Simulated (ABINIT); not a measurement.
**Geometry relaxation of PdTe (part 3 of 3)**

Continued. System: PdTe (4 atoms in the cell). Method: Kohn-Sham DFT of a periodic cell, PBEsol, JTH PAW PBE v2.0, no spin polarisation (ABINIT 10.8.3); cutoff 598.65 eV, 5×5×4 k-mesh, fermi-dirac of 0.05 eV. The structure derives from an entry of the Crystallography Open Database.

Geometry of the input (Å; fractional positions):
```
4.1521  0.0000  0.0000
-2.0760  3.5958  0.0000
0.0000  0.0000  5.6719
Te 0.6667  0.3333  0.7500
Te 0.3333  0.6667  0.2500
Pd 0.0000  0.0000  0.5000
Pd 0.0000  0.0000  0.0000
```

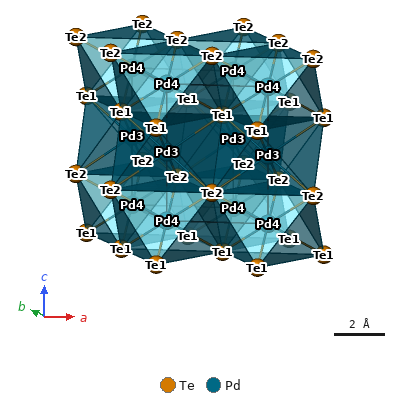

Fig. 1: The geometry at step 3 of the log (polyhedral view of the cell of the calculation, seen slightly off an axis; polyhedra are completed across the faces of the cell; atoms are numbered from 1 in the order of the input).

What the program printed, continued:
```
--- !ResultsGS
iteration_state: {dtset: 1, itime: 5, icycle: 1, }
comment   : Summary of ground state results
lattice_vectors:
- [  7.8794551,   0.0000000,   0.0000000, ]
- [ -3.9397276,   6.8238083,   0.0000000, ]
- [  0.0000000,   0.0000000,  10.6259051, ]
lattice_lengths: [   7.87946,    7.87946,   10.62591, ]
lattice_angles: [ 90.000,  90.000, 120.000, ] # degrees, (23, 13, 12)
lattice_volume:   5.7133251E+02
convergence: {deltae: -3.240E-12, res2:  2.101E-11, residm:  2.236E-09, diffor: null, }
etotal    :  -2.74317373E+02
entropy   :   0.00000000E+00
fermie    :  -2.35787922E-02
cartesian_stress_tensor: # hartree/bohr^3
- [  2.54605365E-07,  -3.36954057E-13,   0.00000000E+00, ]
- [ -3.36954057E-13,   2.54605114E-07,   0.00000000E+00, ]
- [  0.00000000E+00,   0.00000000E+00,   3.16951525E-07, ]
pressure_GPa:  -8.1022E-03
xred      :
- [  6.6667E-01,   3.3333E-01,   7.5000E-01, Te]
- [  3.3333E-01,   6.6667E-01,   2.5000E-01, Te]
- [  3.6707E-29,   7.3482E-29,   5.0000E-01, Pd]
- [  3.6707E-29,   7.3482E-29,   0.0000E+00, Pd]
cartesian_forces: # hartree/bohr
- [ -6.83459753E-29,  -1.97297836E-29,  -0.00000000E+00, ]
- [  6.83459753E-29,  -1.97297836E-29,  -0.00000000E+00, ]
- [ -0.00000000E+00,   1.97297836E-29,  -0.00000000E+00, ]
- [ -0.00000000E+00,   1.97297836E-29,  -0.00000000E+00, ]
force_length_stats: {min:   1.97297836E-29, max:   7.11367465E-29, mean:   4.54332650E-29, }
...

 Integrated electronic density in atomic spheres:
 ------------------------------------------------
 Atom  Sphere_radius  Integrated_density
    1        2.31107          3.06864893
    2        2.31107          3.06864893
    3        2.51165         16.95615757
    4        2.51165         16.95615757

---OUTPUT-----------------------------------------------------------------------

 Cartesian coordinates (xcart) [bohr]
  3.93972755861474E+00  2.27460276649659E+00  7.96942883339975E+00
  3.34738252335086E-11  4.54920553299317E+00  2.65647627779992E+00
 -2.68207200707079E-31  5.01426937937045E-28  5.31295255559983E+00
 -2.68207200707079E-31  5.01426937937045E-28  0.00000000000000E+00
 Reduced coordinates (xred)
  6.66666666666667E-01  3.33333333333333E-01  7.50000000000000E-01
  3.33333333333333E-01  6.66666666666667E-01  2.50000000000000E-01
  3.67069506824753E-29  7.34819789668679E-29  5.00000000000000E-01
  3.67069506824753E-29  7.34819789668679E-29  0.00000000000000E+00
 Cartesian forces (fcart) [Ha/bohr]; max,rms= 6.83460E-29 3.01377E-29 (free atoms)
 -6.83459752763360E-29 -1.97297836113530E-29 -0.00000000000000E+00
  6.83459752763360E-29 -1.97297836123588E-29 -0.00000000000000E+00
 -0.00000000000000E+00  1.97297836118559E-29 -0.00000000000000E+00
 -0.00000000000000E+00  1.97297836118559E-29 -0.00000000000000E+00
 Gradient of E wrt nuclear positions in reduced coordinates (gred)
  5.38529044630877E-28 -1.34632261157719E-28  0.00000000000000E+00
 -5.38529044630877E-28  4.03896783473158E-28 -0.00000000000000E+00
 -0.00000000000000E+00 -1.34632261157719E-28 -0.00000000000000E+00
 -0.00000000000000E+00 -1.34632261157719E-28 -0.00000000000000E+00
 Scale of Primitive Cell (acell) [bohr]
  7.87945511719600E+00  7.87945511718712E+00  1.06259051111997E+01
 Real space primitive translations (rprimd) [bohr]
  7.87945511719600E+00  0.00000000000000E+00  0.00000000000000E+00
 -3.93972755854779E+00  6.82380829948976E+00  0.00000000000000E+00
  0.00000000000000E+00  0.00000000000000E+00  1.06259051111997E+01
 Unitary Cell Volume (ucvol) [Bohr^3]=  5.71332510177432E+02
 Angles (23,13,12)= [degrees]
  9.00000000000000E+01  9.00000000000000E+01  1.19999999999616E+02
 Lengths [Bohr]
  7.87945511719600E+00  7.87945511718712E+00  1.06259051111997E+01
 Stress tensor in cartesian coordinates (strten) [Ha/bohr^3]
  2.54605365408722E-07 -3.36954057253670E-13  0.00000000000000E+00
 -3.36954057253670E-13  2.54605114068107E-07  0.00000000000000E+00
  0.00000000000000E+00  0.00000000000000E+00  3.16951525108911E-07
 Total energy (etotal) [Ha]= -2.74317373036546E+02

 Difference of energy with previous step (new-old):
           Absolute (Ha)=-9.58681E-09
           Relative     =-3.49479E-11

--- Iteration: ( 6/50) Internal Cycle: (1/1)
--------------------------------------------------------------------------------

---SELF-CONSISTENT-FIELD CONVERGENCE--------------------------------------------

--- !BeginCycle
iteration_state: {dtset: 1, itime: 6, icycle: 1, }
solver: {iscf: 17, nstep: 80, nline: 4, wfoptalg: 10, }
tolerances: {tolvrs: 1.00E-10, }
...

     iter   Etot(hartree)      deltaE(h)  residm     nres2
 ETOT  1  -274.31737350278    -2.743E+02 8.594E-07 1.268E-04
 ETOT  2  -274.31737345039     5.239E-08 3.731E-08 1.376E-04
 ETOT  3  -274.31737299143     4.590E-07 5.877E-08 6.580E-06
 ETOT  4  -274.31737303983    -4.840E-08 4.150E-09 2.337E-06
 ETOT  5  -274.31737304349    -3.663E-09 2.691E-09 1.437E-06
 ETOT  6  -274.31737304223     1.264E-09 4.133E-09 1.429E-07
 ETOT  7  -274.31737304229    -6.395E-11 1.055E-09 5.003E-08
 ETOT  8  -274.31737304230    -6.878E-12 1.346E-09 2.026E-08
 ETOT  9  -274.31737304228     1.904E-11 3.228E-09 9.575E-10
 ETOT 10  -274.31737304228    -4.434E-12 9.774E-10 3.269E-09
 ETOT 11  -274.31737304228     2.274E-12 2.307E-09 3.672E-12

 At SCF step   11       nres2   =  3.67E-12 < tolvrs=  1.00E-10 =>converged.

 Cartesian components of stress tensor (hartree/bohr^3)
  sigma(1 1)= -1.28155669E-09  sigma(3 2)=  0.00000000E+00
  sigma(2 2)= -1.28180810E-09  sigma(3 1)=  0.00000000E+00
  sigma(3 3)=  2.23505200E-09  sigma(2 1)= -3.36993948E-13

--- !ResultsGS
iteration_state: {dtset: 1, itime: 6, icycle: 1, }
comment   : Summary of ground state results
lattice_vectors:
- [  7.8793275,   0.0000000,   0.0000000, ]
- [ -3.9396637,   6.8236978,   0.0000000, ]
- [  0.0000000,   0.0000000,  10.6255077, ]
lattice_lengths: [   7.87933,    7.87933,   10.62551, ]
lattice_angles: [ 90.000,  90.000, 120.000, ] # degrees, (23, 13, 12)
lattice_volume:   5.7129263E+02
convergence: {deltae:  2.274E-12, res2:  3.672E-12, residm:  2.307E-09, diffor: null, }
etotal    :  -2.74317373E+02
entropy   :   0.00000000E+00
fermie    :  -2.35626159E-02
cartesian_stress_tensor: # hartree/bohr^3
- [ -1.28155669E-09,  -3.36993948E-13,   0.00000000E+00, ]
- [ -3.36993948E-13,  -1.28180810E-09,   0.00000000E+00, ]
- [  0.00000000E+00,   0.00000000E+00,   2.23505200E-09, ]
pressure_GPa:   3.2198E-06
xred      :
- [  6.6667E-01,   3.3333E-01,   7.5000E-01, Te]
- [  3.3333E-01,   6.6667E-01,   2.5000E-01, Te]
- [  4.0612E-29,   8.1335E-29,   5.0000E-01, Pd]
- [  4.0612E-29,   8.1335E-29,   0.0000E+00, Pd]
cartesian_forces: # hartree/bohr
- [  3.41735412E-29,  -3.94602064E-28,  -0.00000000E+00, ]
- [ -3.41735412E-29,   5.91903096E-28,  -0.00000000E+00, ]
- [ -0.00000000E+00,  -9.86505159E-29,  -0.00000000E+00, ]
- [ -0.00000000E+00,  -9.86505159E-29,  -0.00000000E+00, ]
force_length_stats: {min:   9.86505159E-29, max:   5.92888780E-28, mean:   2.96567217E-28, }
...

 Integrated electronic density in atomic spheres:
 ------------------------------------------------
 Atom  Sphere_radius  Integrated_density
    1        2.31107          3.06852040
    2        2.31107          3.06852040
    3        2.51165         16.95609595
    4        2.51165         16.95609595

---OUTPUT-----------------------------------------------------------------------

 Cartesian coordinates (xcart) [bohr]
  3.93966374497547E+00  2.27456592367477E+00  7.96913076718123E+00
  3.34736772132183E-11  4.54913184734955E+00  2.65637692239374E+00
 -4.37477204443411E-31  5.55002285626587E-28  5.31275384478749E+00
 -4.37477204443411E-31  5.55002285626587E-28  0.00000000000000E+00
 Reduced coordinates (xred)
  6.66666666666667E-01  3.33333333333333E-01  7.50000000000000E-01
  3.33333333333333E-01  6.66666666666667E-01  2.50000000000000E-01
  4.06117453814974E-29  8.13345350644499E-29  5.00000000000000E-01
  4.06117453814974E-29  8.13345350644499E-29  0.00000000000000E+00
 Cartesian forces (fcart) [Ha/bohr]; max,rms= 5.91903E-28 2.09734E-28 (free atoms)
  3.41735411632522E-29 -3.94602063794496E-28 -0.00000000000000E+00
 -3.41735411632522E-29  5.91903095691619E-28 -0.00000000000000E+00
 -0.00000000000000E+00 -9.86505159485612E-29 -0.00000000000000E+00
 -0.00000000000000E+00 -9.86505159485612E-29 -0.00000000000000E+00
 Gradient of E wrt nuclear positions in reduced coordinates (gred)
 -2.69264522315439E-28  2.82727748431211E-27 -0.00000000000000E+00
  2.69264522315439E-28 -4.17360009588930E-27 -0.00000000000000E+00
  0.00000000000000E+00  6.73161305788597E-28  0.00000000000000E+00
  0.00000000000000E+00  6.73161305788597E-28  0.00000000000000E+00
 Scale of Primitive Cell (acell) [bohr]
  7.87932748991746E+00  7.87932748990858E+00  1.06255076895750E+01
 Real space primitive translations (rprimd) [bohr]
  7.87932748991746E+00  0.00000000000000E+00  0.00000000000000E+00
 -3.93966374490852E+00  6.82369777102432E+00  0.00000000000000E+00
  0.00000000000000E+00  0.00000000000000E+00  1.06255076895750E+01
 Unitary Cell Volume (ucvol) [Bohr^3]=  5.71292634208582E+02
 Angles (23,13,12)= [degrees]
  9.00000000000000E+01  9.00000000000000E+01  1.19999999999616E+02
 Lengths [Bohr]
  7.87932748991746E+00  7.87932748990857E+00  1.06255076895750E+01
 Stress tensor in cartesian coordinates (strten) [Ha/bohr^3]
 -1.28155668716046E-09 -3.36993948126840E-13  0.00000000000000E+00
 -3.36993948126840E-13 -1.28180809716438E-09  0.00000000000000E+00
  0.00000000000000E+00  0.00000000000000E+00  2.23505199764551E-09
 Total energy (etotal) [Ha]= -2.74317373042282E+02

 Difference of energy with previous step (new-old):
           Absolute (Ha)=-5.73561E-09
           Relative     =-2.09087E-11

 At Broyd/MD step   6, gradients are converged :
  max grad (force/stress) = 2.2351E-07 < tolmxf= 2.0000E-05 ha/bohr (free atoms)

================================================================================

 ----iterations are completed or convergence reached----

 Mean square residual over all n,k,spin=   53.768E-13; max=  23.065E-10
 reduced coordinates (array xred) for    4 atoms
       0.666666666667      0.333333333333      0.750000000000
       0.333333333333      0.666666666667      0.250000000000
       0.000000000000      0.000000000000      0.500000000000
       0.000000000000      0.000000000000      0.000000000000
 rms dE/dt=  1.5350E-27; max dE/dt=  2.1541E-27; dE/dt below (all hartree)
    1      -0.000000000000      0.000000000000      0.000000000000
    2       0.000000000000     -0.000000000000      0.000000000000
    3       0.000000000000      0.000000000000      0.000000000000
    4       0.000000000000      0.000000000000      0.000000000000

 cartesian coordinates (angstrom) at end:
    1      2.08478027104745     1.20364845068865     4.21708238983733
    2      0.00000000001771     2.40729690137731     1.40569412994578
    3     -0.00000000000000     0.00000000000000     2.81138825989155
    4     -0.00000000000000     0.00000000000000     0.00000000000000

 cartesian forces (hartree/bohr) at end:
    1      0.00000000000000    -0.00000000000000    -0.00000000000000
    2     -0.00000000000000     0.00000000000000    -0.00000000000000
    3     -0.00000000000000    -0.00000000000000    -0.00000000000000
    4     -0.00000000000000    -0.00000000000000    -0.00000000000000
 frms,max,avg= 2.0973387E-28 5.9190310E-28   0.000E+00  0.000E+00  0.000E+00 h/b

 cartesian forces (eV/Angstrom) at end:
    1      0.00000000000000    -0.00000000000000    -0.00000000000000
    2     -0.00000000000000     0.00000000000000    -0.00000000000000
    3     -0.00000000000000    -0.00000000000000    -0.00000000000000
    4     -0.00000000000000    -0.00000000000000    -0.00000000000000
 frms,max,avg= 1.0784949E-26 3.0436881E-26   0.000E+00  0.000E+00  0.000E+00 e/A
 length scales=  7.879327489917  7.879327489909 10.625507689575 bohr
              =  4.169560542077  4.169560542072  5.622776519783 angstroms
 Fermi (or HOMO) energy (hartree) =  -0.02356   Average Vxc (hartree)=  -0.40810
 Eigenvalues (hartree) for nkpt=  15  k points:
 kpt#   1, nband= 29, wtk=  0.01000, kpt=  0.0000  0.0000  0.0000 (reduced coord)
  -3.13263   -3.13211   -1.87698   -1.87566   -1.87566   -1.87502   -1.87502   -1.87042
  -0.52222   -0.43267   -0.26427   -0.22591   -0.22591   -0.19067   -0.16013   -0.16013
  -0.14276   -0.14276   -0.10090   -0.10090   -0.06656   -0.06656   -0.03062   -0.00618
   0.03955    0.03955    0.05788    0.09479    0.16830
      occupation numbers for kpt#   1
   2.00000    2.00000    2.00000    2.00000    2.00000    2.00000    2.00000    2.00000
   2.00000    2.00000    2.00000    2.00000    2.00000    2.00000    2.00000    2.00000
   2.00000    2.00000    2.00000    2.00000    2.00000    2.00000    1.95806    0.00016
   0.00000    0.00000    0.00000    0.00000    0.00000
 prteigrs : prtvol=0 or 1, do not print more k-points.

--- !EnergyTerms
iteration_state     : {dtset: 1, itime: 6, icycle: 1, }
comment             : Components of total free energy in Hartree
kinetic             :  3.12715193275921E+01
hartree             :  6.25360050989875E+01
xc                  : -1.65778786837166E+01
Ewald energy        : -1.75168879462096E+02
psp_core            :  2.61639481128183E+01
local_psp           : -1.80474578264437E+02
PAW spherical_terms : -2.20668875222631E+01
internal            : -2.74316751393115E+02
'-kT*entropy'       : -6.22891340215681E-04
total_energy        : -2.74317374284455E+02
total_energy_eV     : -7.46455602563764E+03
...

--- !EnergyTermsDC
iteration_state     : {dtset: 1, itime: 6, icycle: 1, }
comment             : '"Double-counting" decomposition of free energy'
band_energy         : -4.10295054411975E+01
Ewald energy        : -1.75168879462096E+02
psp_core            :  2.61639481128183E+01
xc_dc               : -6.32384991982016E+01
PAW spherical_terms : -2.10438141622650E+01
internal            : -2.74316750150942E+02
'-kT*entropy'       : -6.22891340215681E-04
total_energy_dc     : -2.74317373042282E+02
total_energy_dc_eV  : -7.46455599183639E+03
...

--- !EnergyTermsWithPAWCore
iteration_state     : {dtset: 1, itime: 6, icycle: 1, }
comment             : 'Components of total free energy, including PAW core contributions'
Total energy        : -2.36707059155964E+04
Total energy DC     : -2.36707059143542E+04
Total energy (eV)   : -6.44112721384320E+05
Total energy DC (eV): -6.44112721350519E+05
...

 Cartesian components of stress tensor (hartree/bohr^3)
  sigma(1 1)= -1.28155669E-09  sigma(3 2)=  0.00000000E+00
  sigma(2 2)= -1.28180810E-09  sigma(3 1)=  0.00000000E+00
  sigma(3 3)=  2.23505200E-09  sigma(2 1)= -3.36993948E-13

-Cartesian components of stress tensor (GPa)         [Pressure=  3.2198E-06 GPa]
- sigma(1 1)= -3.77046995E-05  sigma(3 2)=  0.00000000E+00
- sigma(2 2)= -3.77120962E-05  sigma(3 1)=  0.00000000E+00
- sigma(3 3)=  6.57575000E-05  sigma(2 1)= -9.91470426E-09

== END DATASET(S) ==============================================================
================================================================================

 -outvars: echo values of variables after computation  --------
            acell      7.8793274899E+00  7.8793274899E+00  1.0625507690E+01 Bohr
           etotal     -2.7431737304E+02
            fcart      3.4173541163E-29 -3.9460206379E-28 -0.0000000000E+00
                      -3.4173541163E-29  5.9190309569E-28 -0.0000000000E+00
                      -0.0000000000E+00 -9.8650515949E-29 -0.0000000000E+00
                      -0.0000000000E+00 -9.8650515949E-29 -0.0000000000E+00
            rprim      1.0000000000E+00  0.0000000000E+00  0.0000000000E+00
                      -4.9999999999E-01  8.6602540379E-01  0.0000000000E+00
                       0.0000000000E+00  0.0000000000E+00  1.0000000000E+00
           strten     -1.2815566872E-09 -1.2818080972E-09  2.2350519976E-09
                       0.0000000000E+00  0.0000000000E+00 -3.3699394813E-13
           xangst      2.0847802710E+00  1.2036484507E+00  4.2170823898E+00
                       1.7713507134E-11  2.4072969014E+00  1.4056941299E+00
                      -2.3150296672E-31  2.9369456135E-28  2.8113882599E+00
                      -2.3150296672E-31  2.9369456135E-28  0.0000000000E+00
             xred      6.6666666667E-01  3.3333333333E-01  7.5000000000E-01
                       3.3333333333E-01  6.6666666667E-01  2.5000000000E-01
                       4.0611745381E-29  8.1334535064E-29  5.0000000000E-01
                       4.0611745381E-29  8.1334535064E-29  0.0000000000E+00
 Calculation completed.
```

Trajectory as extended XYZ (Å, eV, eV/Å), 6 frames, from step=0 to step=5:
```
4
Lattice="4.1521 0.0000 0.0000 -2.0760 3.5958 0.0000 0.0000 0.0000 5.6719" Properties=species:S:1:pos:R:3:forces:R:3 step=0 energy=-7464.55339
Te    2.0760    1.1986    4.2539    0.0000   0.0000   0.0000
Te    0.0000    2.3972    1.4180    0.0000   0.0000   0.0000
Pd    0.0000    0.0000    2.8359    0.0000   0.0000   0.0000
Pd    0.0000    0.0000    0.0000    0.0000   0.0000   0.0000
4
Lattice="4.1537 0.0000 0.0000 -2.0769 3.5972 0.0000 0.0000 0.0000 5.6675" Properties=species:S:1:pos:R:3:forces:R:3 step=1 energy=-7464.55383
Te    2.0769    1.1991    4.2507    0.0000   0.0000   0.0000
Te    0.0000    2.3981    1.4169    0.0000   0.0000   0.0000
Pd    0.0000    0.0000    2.8338    0.0000   0.0000   0.0000
Pd    0.0000    0.0000    0.0000    0.0000   0.0000   0.0000
4
Lattice="4.1704 0.0000 0.0000 -2.0852 3.6116 0.0000 0.0000 0.0000 5.6216" Properties=species:S:1:pos:R:3:forces:R:3 step=2 energy=-7464.55599
Te    2.0852    1.2039    4.2162    0.0000   0.0000   0.0000
Te    0.0000    2.4078    1.4054    0.0000   0.0000   0.0000
Pd    0.0000    0.0000    2.8108    0.0000   0.0000   0.0000
Pd    0.0000    0.0000    0.0000    0.0000   0.0000   0.0000
4
Lattice="4.1697 0.0000 0.0000 -2.0849 3.6111 0.0000 0.0000 0.0000 5.6230" Properties=species:S:1:pos:R:3:forces:R:3 step=3 energy=-7464.55599
Te    2.0849    1.2037    4.2173    0.0000   0.0000   0.0000
Te    0.0000    2.4074    1.4058    0.0000   0.0000   0.0000
Pd    0.0000    0.0000    2.8115    0.0000   0.0000   0.0000
Pd    0.0000    0.0000    0.0000    0.0000   0.0000   0.0000
4
Lattice="4.1696 0.0000 0.0000 -2.0848 3.6110 0.0000 0.0000 0.0000 5.6230" Properties=species:S:1:pos:R:3:forces:R:3 step=4 energy=-7464.55599
Te    2.0848    1.2037    4.2172    0.0000   0.0000   0.0000
Te    0.0000    2.4073    1.4057    0.0000   0.0000   0.0000
Pd    0.0000    0.0000    2.8115    0.0000   0.0000   0.0000
Pd    0.0000    0.0000    0.0000    0.0000   0.0000   0.0000
4
Lattice="4.1696 0.0000 0.0000 -2.0848 3.6109 0.0000 0.0000 0.0000 5.6228" Properties=species:S:1:pos:R:3:forces:R:3 step=5 energy=-7464.55599
Te    2.0848    1.2036    4.2171    0.0000   0.0000   0.0000
Te    0.0000    2.4073    1.4057    0.0000   0.0000   0.0000
Pd    0.0000    0.0000    2.8114    0.0000   0.0000   0.0000
Pd    0.0000    0.0000    0.0000    0.0000   0.0000   0.0000
```

Summary:

- outcome: converged
- space group (tolerance 0.01 Å): P6₃/mmc (194)
- electrons treated: 48
- free energy: −7464.5560 eV
- Fermi energy: −0.641 eV
- gap on the k-point mesh: none (metallic)
- pressure: 0.00 GPa
- final volume: 84.66 Å³
- largest force (length of the vector) at the end: under 0.001 eV/Å
- final cell: a = 4.170 Å, b = 4.170 Å, c = 5.623 Å, α = 90.00°, β = 90.00°, γ = 120.00°
- hardware: 1 thread of Arm Neoverse V2, 24 GiB of memory available, shared host
